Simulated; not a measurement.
**Sc: density, localisation and related maps**

```xyz
3
Lattice="3.1572 0.0000 -0.0011 -1.5786 2.7342 0.0011 -0.0028 0.0016 7.9476" Properties=species:S:1:pos:R:3 pbc="T T T"
Sc    0.0000    0.0000    0.0000
Sc    1.5777    0.9119    2.6488
Sc   -0.0019    1.8239    5.2988
```

Space group R-3m; changed on purpose from its base cell (band edges of the strained film's bulk); computed without spin polarisation.

Theory: DFT PBE+D3(BJ), scalar-relativistic, plane waves, PAW.

Core electrons are frozen (PAW), and the valence fields are smoothed inside the atomic spheres.

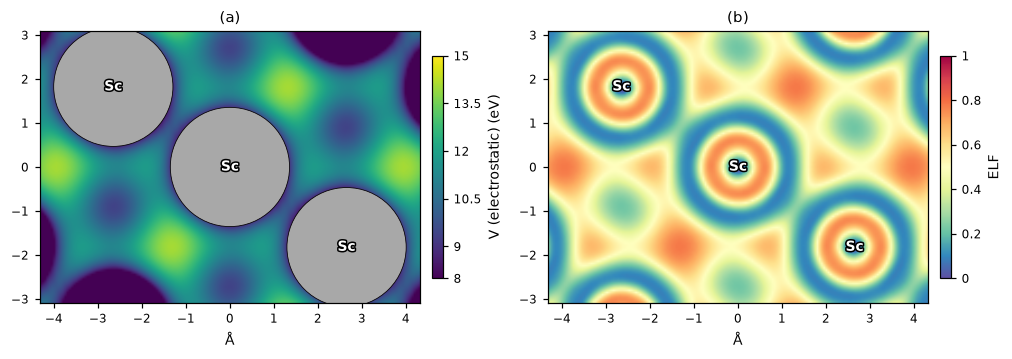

Figure 1. (a) electrostatic potential (local pseudopotential plus Hartree) felt by an electron; (b) electron localisation function on the (110) plane of the conventional cell. Grey discs cover the atomic cores in the potential map.

> Read the bonding off the picture.

- The plane passes through Sc nuclei.
- Sc–Sc (3.22 Å): the ELF is about 0.25 at the midpoint; no localised pair shows between them.
- The ELF has a maximum of about 0.80 in the space between the atoms, 2.2 Å from six Sc atoms, on no atom or two-centre bond.
- The features right at Sc lie inside the PAW spheres, where the map follows smoothed inner orbitals and isn't to be read closely.
- Outside the cores the potential energy rises away from the atoms and is highest about 2.2 Å from the nearest atoms; its zero is arbitrary.

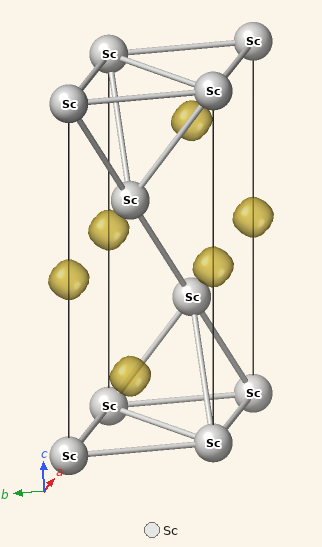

Figure 2. Isosurface of the electron localisation function at 0.7 (yellow), seen at an oblique angle. Only the valence region is drawn (cores and ρ < 0.01 e/Å³ removed). Sticks mark near contacts.

> What do the ELF domains correspond to?

The ELF exceeds this value in three pockets between the atoms, centred on no nucleus (multi-centre or interstitial), counted in one cell of 3 atoms. Any copies at cell faces, edges or corners count once. There are no localised bonds or lone pairs at this value. Profiles from the grid: Sc–Sc (3.16 Å): the ELF is about 0.20 at the midpoint: no localised pair shows between them.

> Does the calculation give a band gap?

It has no gap at the Fermi level in this calculation.

The PBE+D3(BJ) single point behind this took 2.4 s (wall time) on 2 threads of Intel Xeon 6975P-C (Granite Rapids), with a peak memory of 0.42 GiB. Command: `dft run input.yaml --threads 2 --pin off --max-ram 5120MiB --backend cpu --events-out ev --progress --plain --runs-dir out`. The host was shared, so the time is rough. The program was a development build.
